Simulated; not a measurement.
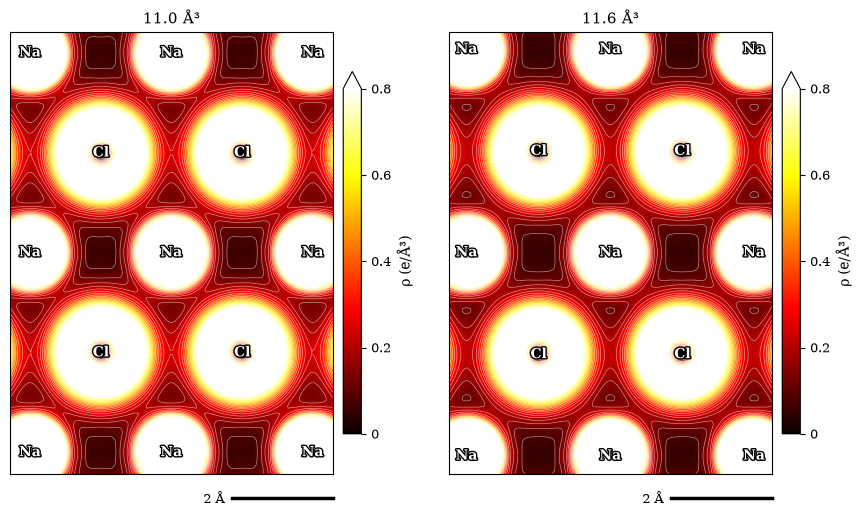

NaCl. The valence pseudo-density of cells scaled evenly to different volumes (given per atom above each panel), on the (110) plane of each (indices in the axes of the cell below), at one length scale and on one colour scale.

These are results of an electronic-structure code, DFT, PBE, PAW with the program's default frozen-core files, scalar-relativistic, not measurements.

Core electrons are frozen (PAW), and the valence fields are smoothed inside the atomic spheres.

The largest cell:

```
Na Cl
1.0
     2.85043    0.00000    0.00000
     0.00000    2.85043    0.00000
     0.00000    0.00000    2.85043
Na Cl
1 1
Direct
  0.00000 0.00000 0.00000
  0.50000 0.50000 0.50000
```

| volume (Å³/atom) | Na–Cl contact in the plane (Å) | ρ at its midpoint (e/Å³) | pressure (GPa) | gap on the mesh (eV) | 
| --- | --- | --- | --- | --- |
| 11.00 | 2.427 | 0.296 | 82.1 | 4.11 | 
| 11.35 | 2.452 | ? | ? | ? | 
| 11.58 | 2.469 | 0.271 | 67.5 | 4.33 | 

Q: What values belong in the row with question marks?

A: Over the known rows ln ρ falls by 2.10 per Å of Na–Cl distance (the line through the two), which gives 0.281 e/Å³ at 2.452 Å; the calculation gives 0.281 e/Å³. For the pressure, a straight line in volume between the neighbouring rows gives 73.3 GPa; the calculation gives 73.0. For the gap on the mesh, a straight line in volume between the neighbouring rows gives 4.24 eV; the calculation gives 4.24.

Time and hardware: 3 timed runs behind this (inputs of 2 atoms) took 1.9 to 2 s of wall time each, on one thread of Arm Neoverse V1. Launch command: `dft run input.yaml --threads 1 --pin off --max-ram 3072MiB --backend cpu --events-out ev --progress --plain --runs-dir out`. The hosts were shared, so the times are rough. The program was a development build.
